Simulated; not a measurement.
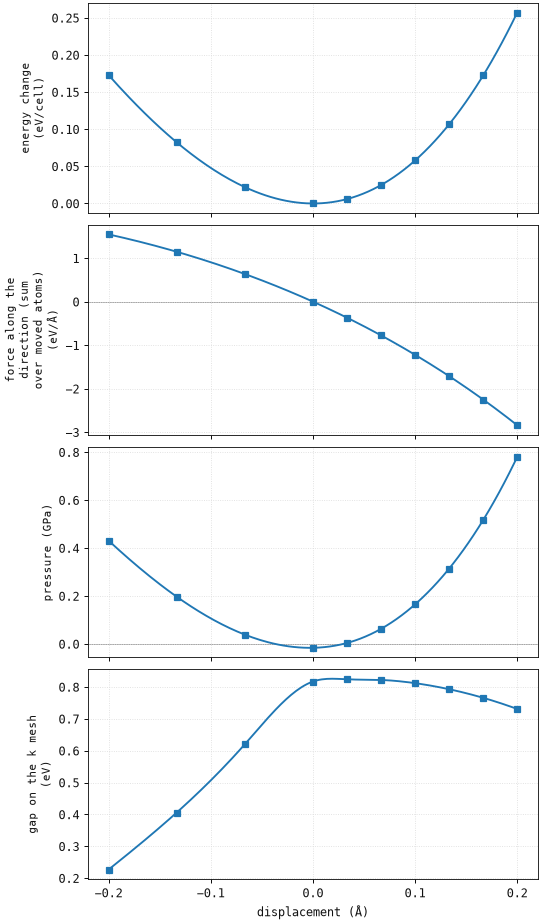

The picture above shows the energy change, force along the direction (sum over moved atoms), pressure and gap on the k mesh against displacement for AlGaAs₂, space group R3m (No. 160).

Starting cell:
```yaml
crystal:
  lattice:
    - [2.00427, 1.15717, 6.54431]
    - [-2.00427, 1.15717, 6.54431]
    - [0.00000, -2.31433, 6.54431]
  atoms:
    - { symbol: Al, position: [0.99977, 0.99977, 0.99977] }
    - { symbol: Ga, position: [0.50013, 0.50013, 0.50013] }
    - { symbol: As, position: [0.12500, 0.12500, 0.12500] }
    - { symbol: As, position: [0.62509, 0.62509, 0.62509] }
```

Computed with an electronic-structure code: one atom of a crystal moved along a line, all else fixed, by plane-wave density functional theory with PAW datasets, free energies less that of the undisturbed cell, pressure positive in compression; scalar-relativistic. Level: PBEsol, no spin polarisation.

- wave cutoff: 420 eV
- k mesh: 12×12×12
- occupations: Gaussian
- smearing width: 0.05 eV
- k shift: (0, 0, 0) (mesh steps)
- start: relaxed
- moved atom: 2
- direction: (0, 0, 1) (Cartesian unit vector)

### Is the given structure stable along this path?

Yes: the energy rises on both sides of the starting structure, which is therefore a minimum along this path.

### Read off the course of the force along the direction (sum over moved atoms).

It falls from 1.55 eV/Å at displacement −0.2000 Å to −2.84 eV/Å at 0.2000 Å, and changes sign near 0.000 Å.

### What does the pressure do across the range?

It goes from 0.431 GPa at displacement −0.2000 Å to 0.780 GPa at 0.2000 Å, not monotonically, with a low of −0.016 GPa at 0.0000 Å.

### Does the gap close anywhere in the range?

It stays open and runs from 0.227 eV at displacement −0.2000 Å to 0.731 eV at 0.2000 Å, with its largest value, 0.824 eV, at 0.0333 Å.

### What does the calculation give for the harmonic force constant k (E = k x²/2 near the start)?

10.5 eV/Å².

Timing: 10 of the runs behind this (PBEsol single point; inputs of 4 atoms) took 13 to 20 s of wall time each (median 14 s), on one thread of AMD EPYC 9R45 (Zen 5). Launch command: `dft run input.yaml --threads 1 --pin off --max-ram 2560MiB --backend cpu --events-out ev --progress --plain --runs-dir out`. The hosts were shared, so the times are rough. The program was a development build.
